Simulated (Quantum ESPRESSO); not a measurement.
**A series of single points on Ge**

System: Ge (I4₁/amd, 2 atoms in the cell).
Method: Kohn-Sham DFT of a periodic cell, r2SCAN, SG15 PBE 1.2, no spin polarisation (Quantum ESPRESSO 7.5).

The 7 runs differ only in the geometry, by an even scaling of the cell at fixed fractional positions. The structure derives from a Materials Project entry.

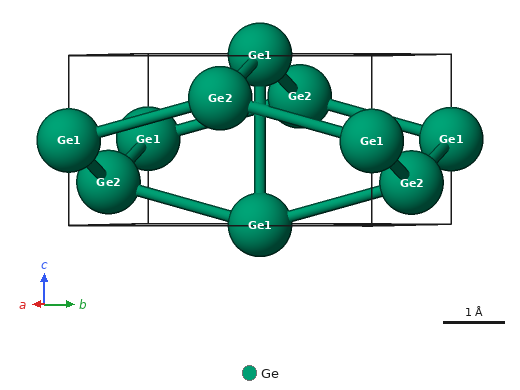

Figure 1. The structure of run 4 (ball-and-stick view of the cell 2 times as large as that of the calculation, set on its symmetry axes, seen at an oblique angle; atoms are numbered from 1 in the order of the input). An atom can appear more than once, as a periodic image.

**Input of run 4**
```
&CONTROL
  calculation = 'scf'
  prefix = 'pwscf'
  outdir = './tmp'
  pseudo_dir = './pseudo'
  tstress = .true.
  disk_io = 'nowf'
/
&SYSTEM
  ibrav = 0
  nat = 2
  ntyp = 1
  ecutwfc = 70
  nbnd = 21
  input_dft = 'r2scan'
  occupations = 'smearing'
  smearing = 'fd'
  degauss = 0.00367493
  nosym = .true.
  nr1 = 48
  nr2 = 48
  nr3 = 48
/
&ELECTRONS
  conv_thr = 1d-08
  electron_maxstep = 120
  mixing_beta = 0.5
/
ATOMIC_SPECIES
Ge    72.6300 Ge_ONCV_PBE-1.2.upf
CELL_PARAMETERS angstrom
  -2.5744897190    2.5744897190    1.3974126432
   2.5744897190   -2.5744897190    1.3974126432
   2.5744897190    2.5744897190   -1.3974126432
ATOMIC_POSITIONS crystal
Ge     0.5000000000    0.5000000000    0.0000000000
Ge     0.2500000000    0.7500000000    0.5000000000
K_POINTS automatic
4 4 4 0 0 0
```

Command:
```bash
OMP_NUM_THREADS=1 mpirun -n 2 pw.x -nk 2 -in pw.in > pw.out
```

Run 2 differs from it as follows:
```diff
-  -2.5744897190    2.5744897190    1.3974126432
-   2.5744897190   -2.5744897190    1.3974126432
-   2.5744897190    2.5744897190   -1.3974126432
+  -2.5396950521    2.5396950521    1.3785263734
+   2.5396950521   -2.5396950521    1.3785263734
+   2.5396950521    2.5396950521   -1.3785263734
```

**Results, with one run withheld**

```csv
run,volume per atom (Å³),"free energy per atom, from the lowest run given (meV)",pressure (GPa)
1,17.413,8.40,3.77
2,17.783,?,?
3,18.154,0.00,−0.04
4,18.524,1.92,−1.63
5,18.895,7.31,−3.04
6,19.265,15.77,−4.29
7,19.636,26.96,−5.39
```

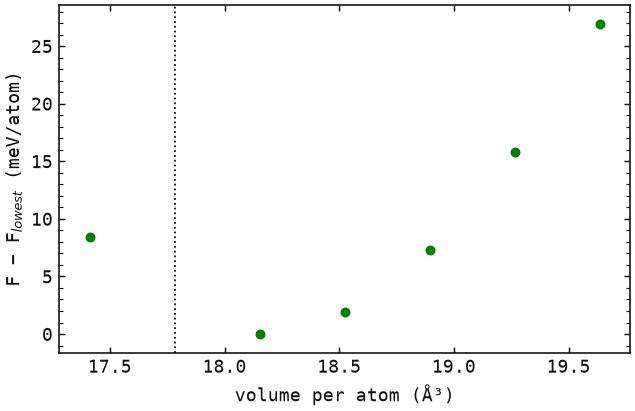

Figure 2. Free energy per atom of the runs given; the dotted line marks run 2.

Estimate the energy of run 2 from the others.

A cubic polynomial in V^(−2/3) (the Birch–Murnaghan form), fitted to the 6 runs given, misses them by at most 0.01 meV per atom. With x = V^(−2/3) − 0.14233 Å⁻², it reads F = 3.0387 − 2456 x + 4.9209e+05 x² + 1.6328e+06 x³ (meV per atom). At run 2 it gives 2.00 meV per atom, and the run itself gives 2.00. The slope of the fit gives a pressure −dF/dV of 1.78 GPa there, and the run prints 1.76 GPa. The fit has its minimum at 18.150 Å³ per atom, where V d²F/dV² gives 82.9 GPa. Cell shape and fractional positions are held, so this is the stiffness under even scaling; the relaxed bulk modulus wasn't computed.

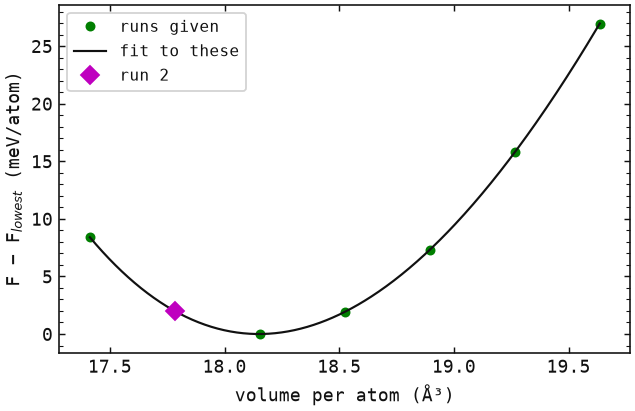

Figure 3. The fit and the withheld run.

**Some lines of the output (run 2)**
```
[...]
     total energy              =    -281.02293670 Ry
     total energy              =    -281.27815917 Ry
     total energy              =    -281.29432133 Ry
     total energy              =    -281.29551146 Ry
     total energy              =    -281.29592805 Ry
     total energy              =    -281.29596746 Ry
     total energy              =    -281.29596828 Ry
     total energy              =    -281.29596848 Ry
     total energy              =    -281.29596849 Ry
     the Fermi energy is    14.6401 ev
!    total energy              =    -281.29596849 Ry
     The total energy is F=E-TS. E is the sum of the following terms:
     Computing stress (Cartesian axis) and pressure
          total   stress  (Ry/bohr**3)                   (kbar)     P=       17.56
```

Notes: Further notes kept with the run: potentials made for another functional. Points of doubt noted for this run: coarse mesh; potentials made for another functional. The k-point mesh may be coarse for a cell of this size, so the results may not be converged.

Time and hardware: 7 timed runs behind this (r2SCAN single point; inputs of 2 atoms) took 76 s to 1.7 min of wall time each (median 89 s), on 2 MPI ranks of AMD EPYC 7R43 (Zen 3). The hosts were shared, so the times are rough.
